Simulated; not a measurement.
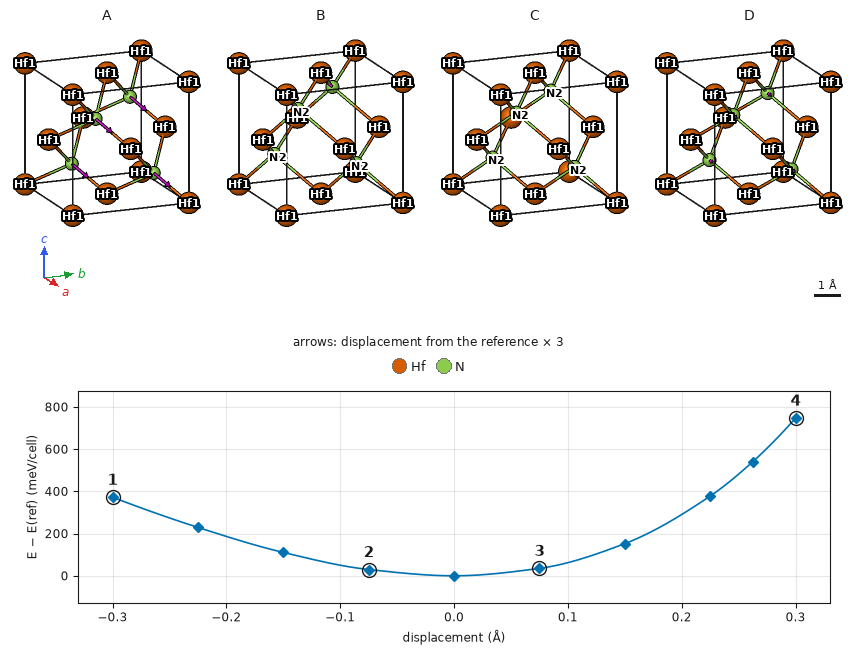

Energy scan for solid HfN (F-43m), in which the whole N sublattice is shifted rigidly, towards the nearest copy of atom 1 (Hf) at 2.126 Å, all else fixed. The frames are shuffled; the numbered points of the plot belong to them. The picture is a ball-and-stick view of the conventional cell (4 times the calculation's cell), seen slightly off an axis. Purple arrows: displacements from the reference. Lengths and directions refer to the drawn axes.

These are results of DFT PBEsol, scalar-relativistic, plane waves, PAW, not measurements. Set-up: plane-wave cutoff 420 eV; k-point mesh 16 × 16 × 16; occupations gaussian; smearing width 0.15 eV; no spin polarisation. Energies (free energies at the smearing named) are counted from the cell as listed in its source, which wasn't relaxed.

**Match the frames to the points.**

Point 1 is frame B (the displacement −0.30 Å, 372 meV/cell); 2 is frame C (the displacement −0.075 Å, 30 meV/cell); 3 is frame D (the displacement 0.075 Å, 35 meV/cell); 4 is frame A (the displacement 0.30 Å, 747 meV/cell). The lowest computed point lies at the displacement 0.00 Å (0 meV/cell). The end points stand at 372 meV/cell (−0.30 Å) and 747 meV/cell (0.30 Å). A fit over the points gives a curvature at zero of about 12 eV/Å² per cell. The well is lopsided: at ±0.3000 Å the energy is 2.0 times higher on the positive side. At the highest point the shortest interatomic distance is 1.83 Å, against 2.13 Å in the reference. The distortion takes the space group from F-43m to R3m.

Run times: 10 of the runs behind this (PBEsol single point; inputs of 2 atoms) took 5.9 to 34 s of wall time each (median 25 s), on one thread of Arm Neoverse V1 or Intel Xeon at 2.7 GHz. Launch command: `dft run input.yaml --threads 1 --pin off --max-ram 2560MiB --backend cpu --events-out ev --progress --plain --runs-dir out`. The hosts were shared, so the times are rough. The program was a development build.
